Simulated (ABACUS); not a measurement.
## Electronic-structure run of Sn

The run: band-structure run of Sn (2 atoms in the cell). Method and program: Kohn-Sham DFT of a periodic cell, r2SCAN, SG15 ONCV 1.2 PBE, no spin polarisation (ABACUS 3.10.1).

The structure derives from an entry of the Crystallography Open Database.

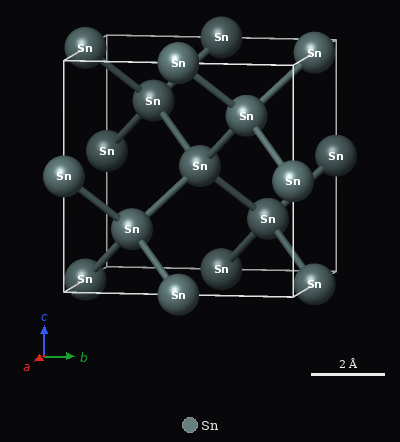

**Figure 1.** The structure as given in the input (ball-and-stick view of the cell 4 times as large as that of the calculation, set on its symmetry axes, seen slightly off an axis). An atom can appear more than once, as a periodic image.

**The input**
```
INPUT_PARAMETERS
suffix              Sn
calculation         scf
basis_type          pw
pseudo_dir          ./
symmetry            1
dft_functional      MGGA_X_R2SCAN+MGGA_C_R2SCAN
ecutwfc             84
pseudo_rcut         7
nspin               1
nbands              24
ks_solver           dav
smearing_method     fd
smearing_sigma      0.00367493
scf_thr             1e-08
scf_nmax            100
mixing_type         broyden
mixing_beta         0.7
cal_force           1
cal_stress          1
mixing_tau          1
out_chg             1
kpar                4
```

**File STRU**
```
ATOMIC_SPECIES
Sn 118.7100 Sn_ONCV_PBE-1.2.upf

LATTICE_CONSTANT
1.8897261246

LATTICE_VECTORS
0.0000000000 3.2333428000 3.2333428000
3.2333428000 0.0000000000 3.2333428000
3.2333428000 3.2333428000 0.0000000000

ATOMIC_POSITIONS
Direct

Sn
0.0
2
0.7500000000 0.7500000000 0.7500000000 1 1 1
0.5000000000 0.5000000000 0.5000000000 1 1 1
```

**File KPT**
```
K_POINTS
0
Gamma
4 4 4 0 0 0
```

Hardware: 4 threads of Intel Xeon (Sapphire Rapids), 64 GiB of memory available, shared host.

Run as:
```bash
OMP_NUM_THREADS=1 mpirun -np 4 abacus > log
```

**The program's output**
```
ABACUS v3.10.1

               Atomic-orbital Based Ab-initio Computation at UStc

 ------------------------------------------------------------------------------------

 READING GENERAL INFORMATION
                           global_out_dir = OUT.Sn/
                           global_in_card = INPUT
                               pseudo_dir = ./
                              orbital_dir =
                                    DSIZE = 4
                                    GSIZE = 1

 READING UNITCELL INFORMATION
                                    ntype = 1
                  lattice constant (Bohr) = 1.88973
              lattice constant (Angstrom) = 1

 READING ATOM TYPE 1
                               atom label = Sn
                      L=0, number of zeta = 1
                      L=1, number of zeta = 1
                      L=2, number of zeta = 1
             number of atom for this type = 2

                        TOTAL ATOM NUMBER = 2
DIRECT COORDINATES
    atom                   x                   y                   z     mag                  vx                  vy                  vz
taud_Sn1            0.7500000000        0.7500000000        0.7500000000  0.0000        0.0000000000        0.0000000000        0.0000000000
taud_Sn2            0.5000000000        0.5000000000        0.5000000000  0.0000        0.0000000000        0.0000000000        0.0000000000

                          Volume (Bohr^3) = 456.228
                             Volume (A^3) = 67.6059

 Lattice vectors: (Cartesian coordinate: in unit of a_0)
                   +0            +3.23334            +3.23334
             +3.23334                  +0            +3.23334
             +3.23334            +3.23334                  +0
 Reciprocal vectors: (Cartesian coordinate: in unit of 2 pi/a_0)
            -0.154639           +0.154639           +0.154639
            +0.154639           -0.154639           +0.154639
            +0.154639           +0.154639           -0.154639
 The esolver type has been set to : ksdft_pw

                PAO radial cut off (Bohr) = 7

 Read in pseudopotential file is Sn_ONCV_PBE-1.2.upf
                     pseudopotential type = NC
          exchange-correlation functional = PBE
                 nonlocal core correction = 0
                        valence electrons = 14
                                     lmax = 2
                           number of zeta = 0
                     number of projectors = 6
                           L of projector = 0
                           L of projector = 0
                           L of projector = 1
                           L of projector = 1
                           L of projector = 2
                           L of projector = 2
 XC functional updated to : MGGA_X_R2SCAN+MGGA_C_R2SCAN
          exchange-correlation functional = MGGA_X_R2SCAN+MGGA_C_R2SCAN
     initial pseudo atomic orbital number = 0

 SETUP THE ELECTRONS NUMBER
            electron number of element Sn = 14
      total electron number of element Sn = 28
            AUTOSET number of electrons:  = 28
                           occupied bands = 14
                                   NBANDS = 24
                                   NLOCAL = 18

%%%%%%%%%%%%%%%%%%%%%%%%%%%%%%%%%%%%%%%%%%%%%%%%%%%%%%%%%%%%%%%%%%%%%%%%%%%%%%%%%%%%%%%%%%%%%%%%%%%%%%%%%%
 Warning: the number of valence electrons in pseudopotential > 4 for Sn: [Kr] 4d10 5s2 5p2
 Pseudopotentials with additional electrons can yield (more) accurate outcomes, but may be less efficient.
 If you're confident that your chosen pseudopotential is appropriate, you can safely ignore this warning.
%%%%%%%%%%%%%%%%%%%%%%%%%%%%%%%%%%%%%%%%%%%%%%%%%%%%%%%%%%%%%%%%%%%%%%%%%%%%%%%%%%%%%%%%%%%%%%%%%%%%%%%%%%

 SETUP THE PLANE WAVE BASIS
 energy cutoff for charge/potential (unit:Ry) = 336
            fft grid for charge/potential = [ 54, 54, 54 ]
                        fft grid division = [ 1, 1, 1 ]
        big fft grid for charge/potential = [ 54, 54, 54 ]
                                     nbxx = 157464
                                     nrxx = 157464

 SETUP PLANE WAVES FOR CHARGE/POTENTIAL
                    number of plane waves = 47447
                         number of sticks = 1735

 PARALLEL PW FOR CHARGE/POTENTIAL
     PROC   COLUMNS(POT)             PW
        1           1735          47447
 --------------- sum -------------------
        1           1735          47447
                            number of |g| = 426
                                  max |g| = 30.3219
                                  min |g| = 0

----------- Double Check Mixing Parameters Begin ------------
mixing_type: broyden
mixing_beta: 0.7
mixing_gg0: 1
mixing_gg0_min: 0.1
mixing_ndim: 8
----------- Double Check Mixing Parameters End ------------

 LATTICE VECTORS: (CARTESIAN COORDINATE: IN UNIT OF A0)
                   +0            +3.23334            +3.23334
             +3.23334                  +0            +3.23334
             +3.23334            +3.23334                  +0
                       right hand lattice = 1
                                   NORM_A = 4.57264
                                   NORM_B = 4.57264
                                   NORM_C = 4.57264
                           ALPHA (DEGREE) = 60
                           BETA  (DEGREE) = 60
                           GAMMA (DEGREE) = 60

 The lattice vectors have been changed (STRU_SIMPLE.cif)

(for optimal symmetric configuration:)
                             BRAVAIS TYPE = 3
                     BRAVAIS LATTICE NAME = 03. Cubic F (face-centered)
                                    ibrav = 3
                                    IBRAV = 3
                                  BRAVAIS = FACE CENTERED CUBIC
                       LATTICE CONSTANT A = 6.46669
Original cell was already a primitive cell.
                        ROTATION MATRICES = 48
              PURE POINT GROUP OPERATIONS = 24
                   SPACE GROUP OPERATIONS = 48
                                       C2 = 3
                                       C3 = 8
                                       C4 = 0
                                       C6 = 0
                                       S1 = 6
                                       S3 = 0
                                       S4 = 6
                                       S6 = 0
                              POINT GROUP = T_d
               POINT GROUP IN SPACE GROUP = O_h

 SETUP K-POINTS
                                    nspin = 1
                   Input type of k points = Monkhorst-Pack(Gamma)
                                   nkstot = 64
                       right hand lattice = 1
(for reciprocal lattice: )
                             BRAVAIS TYPE = 2
                     BRAVAIS LATTICE NAME = 02. Cubic I (body-centered)
                                    ibrav = 2
                       right hand lattice = 1
(for k-lattice: )
                             BRAVAIS TYPE = 2
                     BRAVAIS LATTICE NAME = 02. Cubic I (body-centered)
                                    ibrav = 2
                       right hand lattice = 1
                        ROTATION MATRICES = 48
                               nkstot_ibz = 8
K-POINTS REDUCTION ACCORDING TO SYMMETRY
     IBZ    DIRECT_X    DIRECT_Y    DIRECT_Z  WEIGHT  ibz2bz
       1  0.00000000  0.00000000  0.00000000  0.0156       0
       2  0.25000000  0.25000000  0.25000000  0.1250       1
       3  0.50000000  0.50000000  0.50000000  0.0625       2
       4  0.25000000  0.25000000  0.00000000  0.0938       5
       5  0.50000000  0.50000000  0.25000000  0.3750       6
       6  0.50000000  0.25000000  0.25000000  0.1875       7
       7  0.50000000  0.50000000  0.00000000  0.0469      10
       8  0.50000000  0.25000000 -0.25000000  0.0938      27

                               nkstot now = 8
[... K-POINTS DIRECT COORDINATES: 8 rows ...]

           k-point number in this process = 2
       minimum distributed K point number = 2
[... stars of the k points ...]

[... K-POINTS CARTESIAN COORDINATES: 2 rows ...]

[... K-POINTS DIRECT COORDINATES: 2 rows ...]

 SETUP PLANE WAVES FOR WAVE FUNCTIONS
     energy cutoff for wavefunc (unit:Ry) = 84
              fft grid for wave functions = [ 54, 54, 54 ]
                    number of plane waves = 6375
                         number of sticks = 451

 PARALLEL PW FOR WAVE FUNCTIONS
     PROC   COLUMNS(POT)             PW
        1            451           6375
 --------------- sum -------------------
        1            451           6375

 SETUP NONLOCAL PSEUDOPOTENTIALS IN PLANE WAVE BASIS
 Sn non-local projectors:
 projector 1 L=0
 projector 2 L=0
 projector 3 L=1
 projector 4 L=1
 projector 5 L=2
 projector 6 L=2
      TOTAL NUMBER OF NONLOCAL PROJECTORS = 36

 Init Non-Local PseudoPotential table :
 Init Non-Local-Pseudopotential done.

                                     npwx = 5961

 -------------------------------------------
 SELF-CONSISTENT
 -------------------------------------------
                                 init_chg = atomic

 PW ALGORITHM --------------- ION=   1  ELEC=   1--------------------------------

 Notice: Threshold on eigenvalues was too large.
 hsover_error=0.28 > DRHO=0.0568749
 Origin diag ethr = 0.01
 New diag ethr = 0.000203125

 Density error is 0.0568341844957
                          Error Threshold = 0.000203124684509
----------------------------------------------------------
     Energy           Rydberg                 eV
----------------------------------------------------------
 E_KohnSham     -239.7486871208      -3261.9482328614
 E_Harris       -238.7418931148      -3248.2500976688
 E_Fermi        0.6550240441         8.9120593263
----------------------------------------------------------

 PW ALGORITHM --------------- ION=   1  ELEC=   2--------------------------------

 Density error is 0.00341857320309
                          Error Threshold = 0.000202979230342
----------------------------------------------------------
     Energy           Rydberg                 eV
----------------------------------------------------------
 E_KohnSham     -239.8273649975      -3263.0187002913
 E_Harris       -238.7699580929      -3248.6319412844
 E_Fermi        0.6660681345         9.0623218850
----------------------------------------------------------

 PW ALGORITHM --------------- ION=   1  ELEC=   3--------------------------------

 Density error is 0.000442522640723
                          Error Threshold = 1.22091900111e-05
----------------------------------------------------------
     Energy           Rydberg                 eV
----------------------------------------------------------
 E_KohnSham     -239.8353705557      -3263.1276214988
 E_Harris       -239.6195278236      -3260.1909304704
 E_Fermi        0.6752647246         9.1874479136
----------------------------------------------------------

 PW ALGORITHM --------------- ION=   1  ELEC=   4--------------------------------

 Density error is 1.63362160485e-05
                          Error Threshold = 1.58043800258e-06
----------------------------------------------------------
     Energy           Rydberg                 eV
----------------------------------------------------------
 E_KohnSham     -239.8358133869      -3263.1336465258
 E_Harris       -239.8645733924      -3263.5249464764
 E_Fermi        0.6804741507         9.2583257917
----------------------------------------------------------

 PW ALGORITHM --------------- ION=   1  ELEC=   5--------------------------------

 Density error is 9.8327751152e-08
                          Error Threshold = 5.83436287445e-08
----------------------------------------------------------
     Energy           Rydberg                 eV
----------------------------------------------------------
 E_KohnSham     -239.8358170446      -3263.1336962915
 E_Harris       -239.8303967507      -3263.0599494101
 E_Fermi        0.6801556121         9.2539918510
----------------------------------------------------------

 PW ALGORITHM --------------- ION=   1  ELEC=   6--------------------------------

 Density error is 6.9206030429e-09
                          Error Threshold = 3.51170539829e-10
----------------------------------------------------------
     Energy           Rydberg                 eV
----------------------------------------------------------
 E_KohnSham     -239.8358171120      -3263.1336972092
 E_KS(sigma->0) -239.8355940155      -3263.1306618261
 E_Harris       -239.8354925729      -3263.1292816285
 E_band         -15.1220068198       -205.7454579437
 E_one_elec     -101.5496298020      -1381.6535950978
 E_Hartree      62.5790311908        851.4313995148
 E_xc           -28.0677926965       -381.8819109555
 E_Ewald        -172.7969796114      -2351.0235199045
 E_entropy(-TS) -0.0004461929        -0.0060707661
 E_descf        0.0000000000         0.0000000000
 E_exx          0.0000000000         0.0000000000
 E_Fermi        0.6802243035         9.2549264455
----------------------------------------------------------

 charge density convergence is achieved
 final etot is -3263.1336972 eV
 EFERMI = 9.2549264455 eV

 STATE ENERGY(eV) AND OCCUPATIONS    NSPIN == 1
 1/2 kpoint (Cartesian) = 0.0000 0.0000 0.0000 (5961 pws)
       1       -12.2538      0.0312500
       2       -12.2538      0.0312500
       3       -12.2538      0.0312500
       4       -12.1755      0.0312500
       5       -12.1755      0.0312500
       6       -11.8156      0.0312500
       7       -11.8156      0.0312500
       8       -11.8156      0.0312500
       9       -11.7868      0.0312500
      10       -11.7868      0.0312500
      11       -1.99501      0.0312500
      12        8.40821      0.0312500
      13        9.35000     0.00406034
      14        9.35000     0.00406034
      15        9.35000     0.00406034
      16        11.6510    4.81592e-23
      17        11.6510    4.81592e-23
      18        11.6510    4.81592e-23
      19        14.7128    1.22564e-49
      20        18.0572    1.09523e-78
      21        18.0572    1.09523e-78
      22        18.4051    1.04155e-81
      23        18.4051    1.04155e-81
      24        18.4051    1.04155e-81

 2/2 kpoint (Cartesian) = 0.038660 0.038660 0.038660 (5952 pws)
       1       -12.2837       0.250000
       2       -12.2837       0.250000
       3       -12.2391       0.250000
       4       -12.1280       0.250000
       5       -12.1280       0.250000
       6       -11.8569       0.250000
       7       -11.8569       0.250000
       8       -11.8354       0.250000
       9       -11.7551       0.250000
      10       -11.7551       0.250000
      11       -1.37760       0.250000
      12        4.94631       0.250000
      13        8.55121       0.250000
      14        8.55121       0.250000
      15        9.63967    0.000113733
      16        12.6175    1.55091e-30
      17        12.6175    1.55091e-30
      18        14.0603    4.56217e-43
      19        16.0958    9.51698e-61
      20        16.8842    1.35267e-67
      21        16.8842    1.35267e-67
      22        18.4762    2.00773e-81
      23        22.0071        0.00000
      24        22.0071        0.00000

------------------------------------------------------------------------------------------
 TOTAL-FORCE (eV/Angstrom)
------------------------------------------------------------------------------------------
                       Sn1         0.0000000000         0.0000000000         0.0000000000
                       Sn2         0.0000000000         0.0000000000         0.0000000000
------------------------------------------------------------------------------------------

----------------------------------------------------------------
 TOTAL-STRESS (KBAR)
----------------------------------------------------------------
        12.0402555228         0.0000000000        -0.0000000000
         0.0000000000        12.0402555228        -0.0000000000
         0.0000000000        -0.0000000000        12.0402555228
----------------------------------------------------------------
 TOTAL-PRESSURE: 12.040256 KBAR

 --------------------------------------------
 !FINAL_ETOT_IS -3263.1336972092171891 eV
 --------------------------------------------
```

**Standard output**
```
ABACUS v3.10.1

               Atomic-orbital Based Ab-initio Computation at UStc

 dft_functional readin is: MGGA_X_R2SCAN+MGGA_C_R2SCAN
 dft_functional in pseudopot file is: PBE
 Please make sure this is what you need

%%%%%%%%%%%%%%%%%%%%%%%%%%%%%%%%%%%%%%%%%%%%%%%%%%%%%%%%%%%%%%%%%%%%%%%%%%%%%%%%%%%%%%%%%%%%%%%%%%%%%%%%%
 Warning: the number of valence electrons in pseudopotential > 4 for Sn: [Kr] 4d10 5s2 5p2
 Pseudopotentials with additional electrons can yield (more) accurate outcomes, but may be less efficient.
 If you're confident that your chosen pseudopotential is appropriate, you can safely ignore this warning.
%%%%%%%%%%%%%%%%%%%%%%%%%%%%%%%%%%%%%%%%%%%%%%%%%%%%%%%%%%%%%%%%%%%%%%%%%%%%%%%%%%%%%%%%%%%%%%%%%%%%%%%%%

 UNIFORM GRID DIM        : 54 * 54 * 54
 UNIFORM GRID DIM(BIG)   : 54 * 54 * 54
func,idMGGA_X_R2SCAN 497
func,idMGGA_C_R2SCAN 498
 ---------------------------------------------------------
 Self-consistent calculations for electrons
 ---------------------------------------------------------
 SPIN    KPOINTS         PROCESSORS  THREADS
 1       8               4           4
 ---------------------------------------------------------
 Use plane wave basis
 ---------------------------------------------------------
 ELEMENT NATOM       XC
 Sn      2
 ---------------------------------------------------------
 Initial plane wave basis and FFT box
 ---------------------------------------------------------
 -------------------------------------------
 SELF-CONSISTENT :
 -------------------------------------------
 START CHARGE      : atomic
 ITER       ETOT/eV          EDIFF/eV         DRHO         DKIN     TIME/s
 DA1     -3.26194823e+03   0.00000000e+00   5.6834e-02   5.6066e-01   6.67
 DA2     -3.26301870e+03  -1.07046743e+00   3.4186e-03   1.7955e-01   2.39
 DA3     -3.26312762e+03  -1.08921208e-01   4.4252e-04   2.1245e-02   2.74
 DA4     -3.26313365e+03  -6.02502702e-03   1.6336e-05   2.3500e-03   2.68
 DA5     -3.26313370e+03  -4.97656328e-05   9.8328e-08   1.1025e-04   2.41
 DA6     -3.26313370e+03  -9.17742653e-07   6.9206e-09   1.2371e-04   2.79
----------------------------------------------------------------
 TOTAL-STRESS (KBAR)
----------------------------------------------------------------
        12.0402555228         0.0000000000        -0.0000000000
         0.0000000000        12.0402555228        -0.0000000000
         0.0000000000        -0.0000000000        12.0402555228
----------------------------------------------------------------
 TOTAL-PRESSURE: 12.040256 KBAR
```

**Results in brief**

- outcome: converged
- space group (tolerance 0.01 Å): Fd-3m (227)
- electrons treated: 28
- free energy: −3263.1337 eV
- Fermi energy: 9.255 eV
- gap on the k-point mesh: none (metallic)
- pressure: 1.20 GPa
- largest force (length of the vector): under 0.001 eV/Å
- wall time: 21 s (CPU time 84 s)
- peak memory: 0.52 GiB
